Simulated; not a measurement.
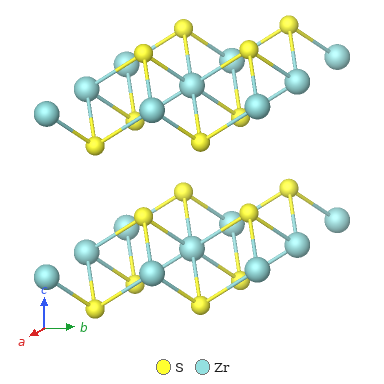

System: Ru on a slab of content ZrS₂. The picture shows the clean slab (repeated in the plane, vacuum cut away).

Starting cell:
```xyz
24
Lattice="7.2700 0.0000 0.0000 -3.6350 6.2960 0.0000 0.0000 0.0000 25.6442" Properties=species:S:1:pos:R:3 pbc="T T T"
S     1.8175    1.0493    8.5000
S     0.0000    4.1973    8.5000
S     5.4525    1.0493    8.5000
S     3.6350    4.1973    8.5000
Zr    0.0000    0.0000    9.9607
Zr   -1.8175    3.1480    9.9607
Zr    3.6350    0.0000    9.9607
Zr    1.8175    3.1480    9.9607
S     0.0000    2.0987   11.4214
S    -1.8175    5.2467   11.4214
S     3.6350    2.0987   11.4214
S     1.8175    5.2467   11.4214
S     1.8175    1.0493   14.2584
S     0.0000    4.1973   14.2584
S     5.4525    1.0493   14.2584
S     3.6350    4.1973   14.2584
Zr    0.0000    0.0000   15.7209
Zr   -1.8175    3.1480   15.7209
Zr    3.6350    0.0000   15.7209
Zr    1.8175    3.1480   15.7209
S     0.0000    2.0987   17.1878
S    -1.8175    5.2467   17.1878
S     3.6350    2.0987   17.1878
S     1.8175    5.2467   17.1878
```

How it was computed, with an electronic-structure code: adsorption at several starting sites on a slab cut from the named crystal, one adsorbate a surface cell, the lower planes held, the adsorption energy counts from the clean slab and the free, spin-polarised adsorbate, negative where bound, plane waves with PAW datasets, Γ-centred k mesh. Level: PBE with D3(BJ), collinear spin.

| setting | value |
| --- | --- |
| crystal formula | ZrS2 |
| crystal space group number | 164 |
| Miller index h | 0 |
| Miller index k | 0 |
| Miller index l | 1 |
| top plane | S |
| bottom plane | S |
| planes | 6 |
| surface cell | (2, 2) |
| slab thickness as cut | 8.64 Å |
| vacuum | 17 Å |
| surface area | 45.77 Å² |
| wave cutoff | 420 eV |
| k mesh | 6×6×1 |
| occupations | Gaussian |
| smearing width | 0.05 eV |
| boundary | dipole corrected |
| adsorbate | Ru |

Sites are named by a rule of distances and placed in fractions of the cell vectors a and b; the slab's top layers relax too; key: 1 = top site at (0.17, 0.33); 2 = hollow site at (0.33, 0.67).

What does the calculation give for the adsorption energy of each starting site?

Among these starts the lowest is no. 2, at −5.489 eV; no. 1 is 3.722 eV higher. The height over highest slab atom, in Å, is 2.151 for no. 1 and 0.556 for no. 2. The dipole change, in e Å, is 0.535 for no. 1 and 0.271 for no. 2.

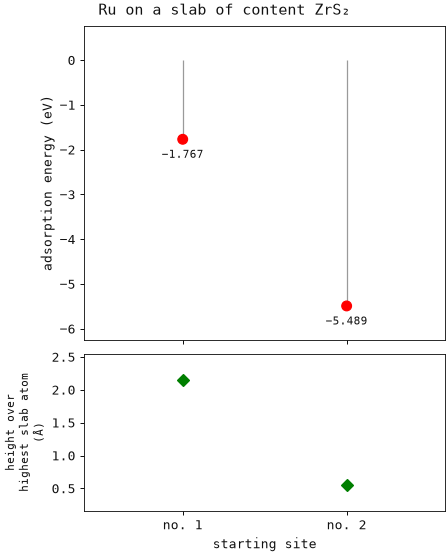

Limits of the calculation: a crossing between the sampled k points may be missed; xc potential rough in thin density.

Run times: 3 timed runs behind this (PBE+D3(BJ) relaxation; inputs of 24 to 25 atoms) needed 34 s to 24 min of wall time each, on 4 threads of Intel Xeon 6975P-C (Granite Rapids) or Intel Xeon Platinum 8259CL (Skylake/Cascade Lake). Launch command: `dft run input.yaml --threads 4 --pin off --max-ram 10240MiB --backend cpu --events-out ev --progress --plain --runs-dir out`. The hosts were shared, and the program was a development build.
